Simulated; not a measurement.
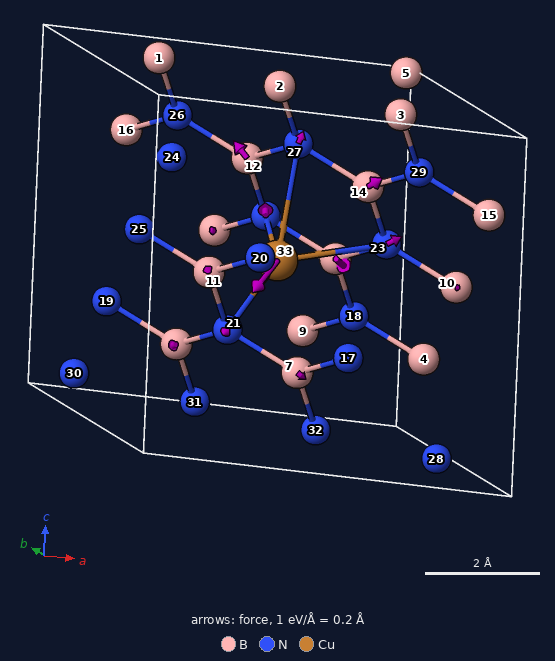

Starting geometry of a defect cell of composition CuB₁₆N₁₆ with the computed forces as purple arrows. Style: ball-and-stick. Shown: the cell of the calculation (origin shifted), slightly off an axis.

Case: Cu interstitial, charge +0, atoms relaxed.

Method: DFT PBE+D3(BJ), scalar-relativistic, plane waves, PAW. Set-up: plane-wave cutoff 420 eV; k-point mesh 2 × 2 × 2; occupations gaussian; smearing width 0.02 eV; mesh shifted by (0.5, 0.5, 0.5); collinear spin; atoms relaxed in a fixed cell; force threshold 0.02 eV/Å; at most 60 steps.

### Is this structure relaxed? If not, where do the atoms go?

It isn't relaxed: the largest force vector, on the Cu atom, is 4.87 eV/Å. The final displacements follow the starting forces only in part (cosine between the two patterns 0.48). The atom that moves furthest is the Cu atom (0.49 Å roughly along [0 −1 −3]). By element the largest moves are Cu 0.49 Å, N 0.35 Å, B 0.21 Å. The cell stays as it was. Among the contacts that change: B–Cu 2.021 → 2.615 Å, Cu–N 2.119 → 2.695 Å, B–Cu 2.113 → 2.618 Å, Cu–N 1.906 → 2.385 Å. Bond angles that change, for instance: B–N–Cu 135.9° → 111.5°, B–N–Cu 133.3° → 111.5°, N–Cu–N 79.7° → 65.2°. After 11 accepted moves (12 points after the start) the energy has fallen by 1.542 eV per cell of the calculation. Largest force component: 4.8 eV/Å at the start, 0.0059 eV/Å at the end. The line search rejected the trial step at point 5 of the run, counted from 0.

Limits of the set-up: the periodic images lie only 6.7 Å apart, so the values are limited by the cell's size.

Timing: a run of the PBE+D3(BJ) relaxation behind this (33 atoms in its input) took 3.3 min of wall time on 4 threads of Arm Neoverse V1, with a peak memory of 0.96 GiB. Launch command: `dft run input.yaml --threads 4 --pin off --max-ram 8192MiB --backend cpu --events-out ev --progress --plain --runs-dir out`. The host was shared, and the program was a development build.
